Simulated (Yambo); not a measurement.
System: zincblende BeTe, space group F-43m (No. 216), 2 atoms in the primitive cell; cubic a = 5.540 Å. Starting point: PBEsol, PseudoDojo 0.4 SR PBEsol stringent, no spin polarisation, no spin-orbit coupling, 6×6×6 k mesh, 1442 eV cutoff, fixed occupations (Yambo). Many-body step: G0W0 with frequency dependence of W plasmon pole, bands in the response 114, bands in the self-energy 114, cutoff of the response matrix 15 Ry and cutoff of exchange and Vxc 106 Ry.

In PBEsol the smallest gap over these k points is 1.75 eV, with direct gaps of 3.59 eV at Γ and 4.59 eV at X.

What does G0W0 give?

Over the k points that were corrected, the smallest gap goes from 1.75 eV in PBEsol (Γ to X) to 2.51 eV in G0W0 (Γ to X), a change of +0.76 eV (+44 %). Counted from the valence top, the lowest empty level moves by +0.92 eV at Γ and +0.76 eV at X: a spread of 0.16 eV on a mean of 0.84 eV, so one scissor shift describes this level only roughly. Only one empty level a point was corrected, so a higher one could drop under them. The top filled level also moves against the valence top, by −0.21 eV at X. The quasiparticle weight (renormalisation factor) lies between 0.79 and 0.82 for the top filled and first empty levels.

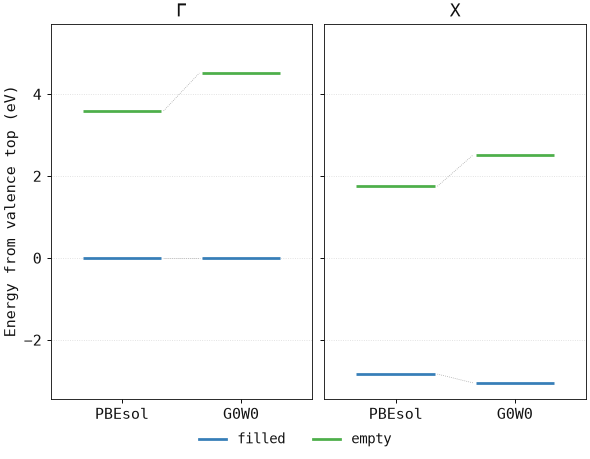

Levels at Γ and X in PBEsol and in G0W0, each set counted from its own valence top. Only the states that were corrected are drawn, so degenerate partners can be missing.

| k point | PBEsol direct gap (eV) | G0W0 direct gap (eV) |
| --- | --- | --- |
| Γ | 3.59 | 4.51 |
| X | 4.59 | 5.56 |

Spin-orbit coupling is left out, which matters for Te. The k mesh is thin for GW. Bands, cutoffs and mesh are finite, so these values aren't at the basis limit.

The Yambo run behind this (2 atoms in its input) took 39 min (wall time) on one thread of Arm Neoverse V1. The host was shared with other jobs. The ground-state run before it isn't counted.
